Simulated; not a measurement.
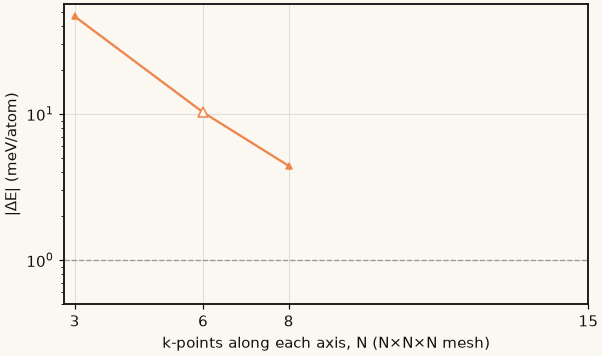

One cell, run at 4 values of the k-point mesh.
- system: YSe (Fm-3m, 2 atoms in the cell)
- method: unnamed code, DFT, PBE, PAW with the program's default frozen-core files, scalar-relativistic; cutoff 420 eV, Fermi–Dirac smearing of 0.03 eV
ΔE is the free energy less its value at the densest setting, 15×15×15.
Dashed lines or grey bands mark the tolerance: 1 meV/atom.
On logarithmic panels, open markers lie below the reference value and filled ones above.

Question: From which setting is the free energy converged to 1 meV/atom?

Answer: The free energy at the last setting but one, 8×8×8, is still more than 1 meV/atom from the densest setting's value, so the scan doesn't show it converged. It is off by 47 meV/atom at 3×3×3, 10 meV/atom at 6×6×6 and 4.4 meV/atom at 8×8×8.

Timing: 4 timed runs behind this (inputs of 2 atoms) needed 1.1 to 2.3 s of wall time each, on one thread (processor not recorded). The program was a development build.
